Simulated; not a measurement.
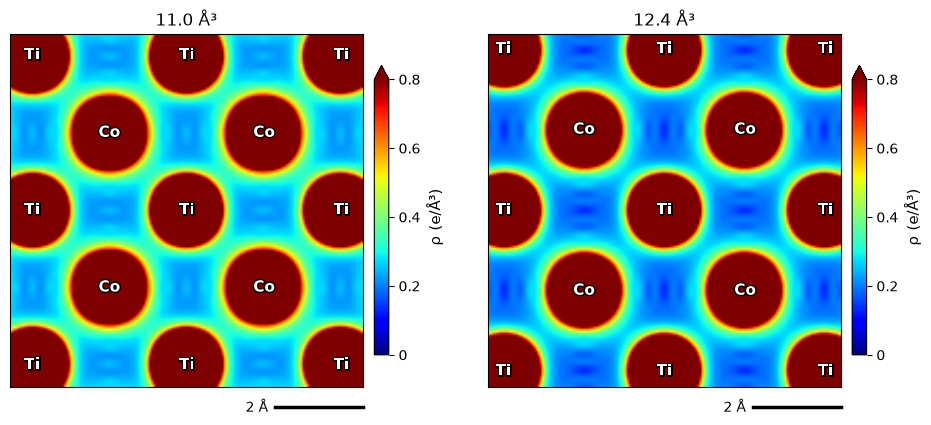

TiCo3. The valence charge density (pseudo) of cells scaled evenly to different volumes (given per atom above each panel), on the (010) plane of each (indices in the axes of the cell below), at one length scale and on one colour scale.

Spin-polarised.

These are results of DFT PBE, scalar-relativistic, plane waves, PAW, not measurements.

In a PAW calculation such maps are meaningful between the atoms, not at the nuclei.

The largest cell:

```
Ti Co
1.0
     3.67543    0.00000    0.00000
     0.00000    3.67543    0.00000
     0.00000    0.00000    3.67543
Ti Co
1 3
Direct
  0.00000 0.00000 0.00000
  0.00000 0.50000 0.50000
  0.50000 0.00000 0.50000
  0.50000 0.50000 0.00000
```

| volume (Å³/atom) | Ti–Co contact in the plane (Å) | ρ at its midpoint (e/Å³) | pressure (GPa) | largest moment (μB) | 
| --- | --- | --- | --- | --- |
| 11.01 | 2.497 | 0.329 | 9.2 | 0.26 | 
| 12.06 | 2.574 | ? | ? | ? | 
| 12.41 | 2.599 | 0.277 | −10.0 | 1.17 | 

What values belong in the row with question marks?

Over the known rows ln ρ falls by 1.69 per Å of Ti–Co distance (the line through the two), which gives 0.289 e/Å³ at 2.574 Å; the calculation gives 0.288 e/Å³. For the pressure, a straight line in volume between the neighbouring rows gives −5.2 GPa; the calculation gives −5.4. For the largest moment, a straight line in volume between the neighbouring rows gives 0.94 μB; the calculation gives 1.14.

Timing: 3 timed runs behind this (PBE single point; inputs of 4 atoms) needed 54 s to 2.7 min of wall time each, on one thread of AMD EPYC (Zen 3). Launch command: `dft run input.yaml --threads 1 --pin off --max-ram 2560MiB --backend cpu --events-out ev --progress --plain --runs-dir out`. The hosts were shared, and the program was a development build.
